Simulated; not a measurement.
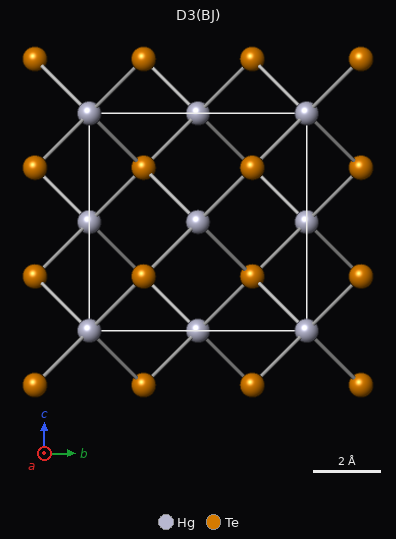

Crystalline HgTe (set up in F-43m), relaxed (cell and atoms) with several dispersion corrections. The picture shows the result with D3(BJ). A ball-and-stick model of the conventional cell (4 times the calculation's cell), seen along the a axis. Lengths and directions refer to the drawn axes.

Computed with an electronic-structure code: PBE, built-in PAW. Set-up: plane-wave cutoff 420 eV; k-point mesh 7 × 7 × 7; occupations fermi-dirac; smearing width 0.05 eV; no spin polarisation; cell and atoms relaxed; force threshold 0.01 eV/Å.

```
dispersion correction  volume (Å³/atom)  a (Å)
               D3(BJ)            35.079  6.547
                 none            36.788  6.652
                   D4            35.040  6.545
           D3(BJ)-ATM                 ?      ?
```

Estimate the missing row from the others, and compare with the calculation.

Answer. With D3(BJ)-ATM the volume falls between D3(BJ) (35.079) and none (36.788). The calculation gives 35.233 Å³/atom (a = 6.557 Å). In order of volume: D4 < D3(BJ) < D3(BJ)-ATM < none; the spread is 5.0 %.

Whether another phase lies lower wasn't checked.

Cost: 4 timed runs behind this (inputs of 2 atoms) took 9.9 to 11 s of wall time each, on 2 threads of Arm Neoverse V1. Of these: PBE+D4 cell relaxation, 9.9 s; PBE cell relaxation, 10 s; PBE+D3(BJ) cell relaxation, 11 s. Each time covers all that its run computed. The hosts were shared, and the program was a development build.
